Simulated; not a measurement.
Consider Sn.

Input

```
crystal:
  lattice:
    - [0.0, 3.3281477809, 3.3281477809]
    - [3.3281477809, 0.0, 3.3281477809]
    - [3.3281477809, 3.3281477809, 0.0]
  atoms:
    - { symbol: Sn, position: [0.5, 0.5, 0.5] }
    - { symbol: Sn, position: [0.75, 0.75, 0.75] }
basis:
  ecutwfc: 420
kpoints:
  mp_grid: { grid: [10, 10, 10] }
hamiltonian:
  xc: pbe
scf:
  occupations: { method: gaussian, width: 0.15 }
output:
  forces: true
  stress: true
  eigenvalues: true
  write_density: true
  write_potential: true
  elf: true
  volumetric_format: npy
```

Command:

```sh
dft run input.yaml --threads 2 --pin off --max-ram 5120MiB --backend cpu --events-out ev --progress --plain --runs-dir out
```

Below, planes, directions and counts refer to the conventional cell (a = 6.66 Å, b = 6.66 Å, c = 6.66 Å, α = 90.00°, β = 90.00°, γ = 90.00°).

Space group Fd-3m.

Method: DFT PBE, scalar-relativistic, plane waves, PAW.

What can the converged valence pseudo-density and electron localisation function tell about the bonding?

Answer. Sn–Sn (2.88 Å): ρ is about 0.33 e/Å³ halfway; the ELF peaks at about 0.65 between the atoms.

Does the calculation give a band gap?

Answer. It has no gap at the Fermi level at this level of theory.

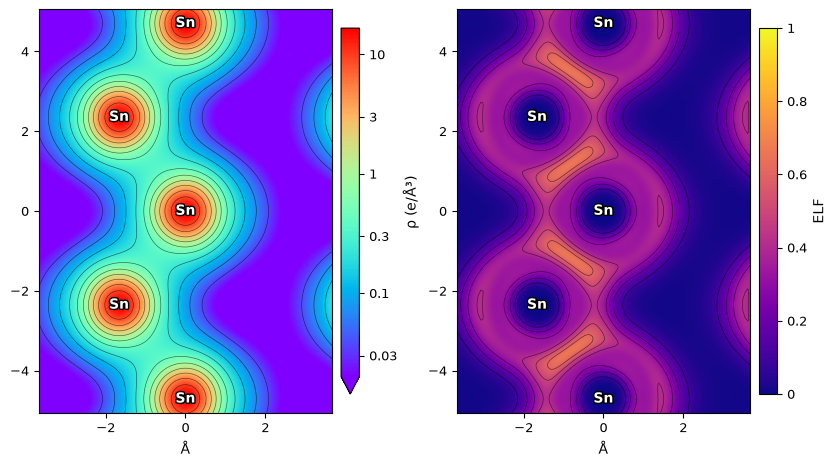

Computed valence pseudo-density and electron localisation function on the (101) plane of the conventional cell, in this order. 

The density is the valence pseudo-density of a PAW calculation; it isn't the true density close to the nuclei.
